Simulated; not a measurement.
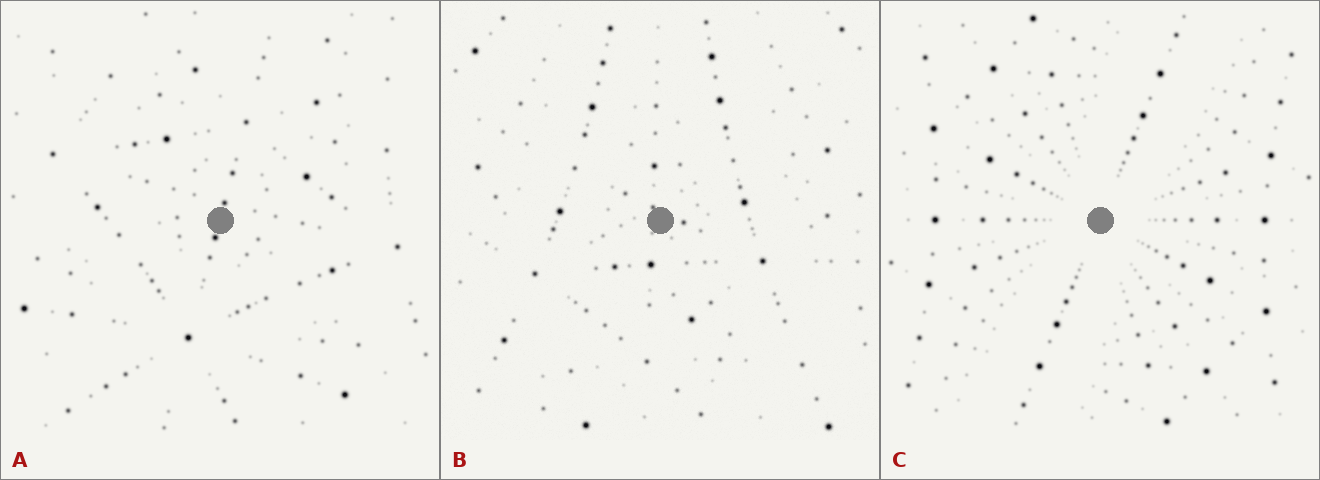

Simulated back-reflection Laue patterns (white X-rays, 0.45 to 2.2 Å, flat plate covering ±45° about the beam, kinematic intensities, seen from the source). Crystal: Bi, space group C2/m (No. 12), a = 6.863 Å, b = 6.135 Å, c = 3.322 Å, β = 112.39°. Structure: the end point of a relaxation with DFT PBEsol, scalar-relativistic, plane waves, PAW.

| atom | site | symmetry | x | y | z |
| --- | --- | --- | --- | --- | --- |
| Bi | 4i | m | 0.7474 | 0.5000 | 0.1459 |

**The directions [010], [10-1], [11-1] point towards the source, in some order. Which is which?**

A: [10-1], symmetry m (one mirror line). B: [11-1], symmetry 1 (no symmetry). C: [010], symmetry 2 (a twofold rotation only). The Laue class is 2/m.

Run time: the PBEsol cell relaxation behind this (2 atoms in its input) needed 3 min of wall time on one thread (processor not recorded). The program was a development build.
